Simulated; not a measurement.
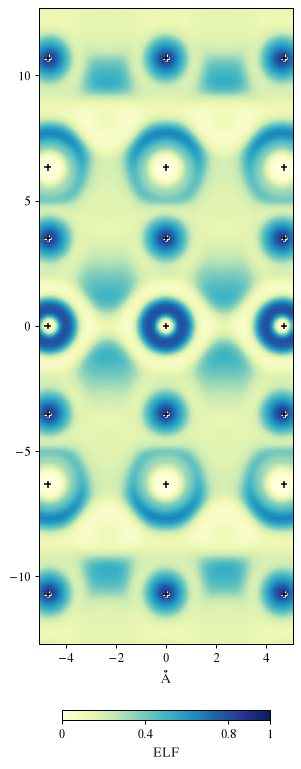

The electron localisation function on a plane through atoms (crosses mark nuclei in the plane).

Method: Kohn-Sham DFT of a periodic cell, PBEsol, built-in PAW.

Candidates:
A. LiVO2, a = 2.87 Å, b = 2.87 Å, c = 14.97 Å, α = 90.00°, β = 90.00°, γ = 120.00°. Space group R-3m; not relaxed (largest force 0.6 eV/Å); computed pressure about −5 GPa in this cell; spin-polarised.
B. EuAg4Sb2, a = 4.72 Å, b = 4.72 Å, c = 24.69 Å, α = 90.00°, β = 90.00°, γ = 120.00°. Space group R-3m; computed pressure about −3 GPa in this cell; no Hubbard U on the f states and no spin–orbit coupling; spin-polarised.
C. MnH2O2, a = 3.27 Å, b = 3.27 Å, c = 4.51 Å, α = 90.00°, β = 90.00°, γ = 120.00°. Space group P-3m1; not relaxed (largest force 1.0 eV/Å); computed pressure about 3 GPa in this cell; spin-polarised.

Question: Which candidate gave the map?

Answer: Candidate B: EuAg4Sb2 on the (010) plane of the conventional cell, which holds Eu, Sb and Ag. Eu–Ag (3.50 Å): the ELF is about 0.10 at the midpoint (no localised pair shows between them).

Cost: 3 timed runs behind this (PBEsol single point; inputs of 4 to 7 atoms) took 6.8 to 41 s of wall time each, on 1 to 4 threads of Arm Neoverse V2 or Intel Xeon at 2.3 GHz. The hosts were shared, so the times are rough. The program was a development build.
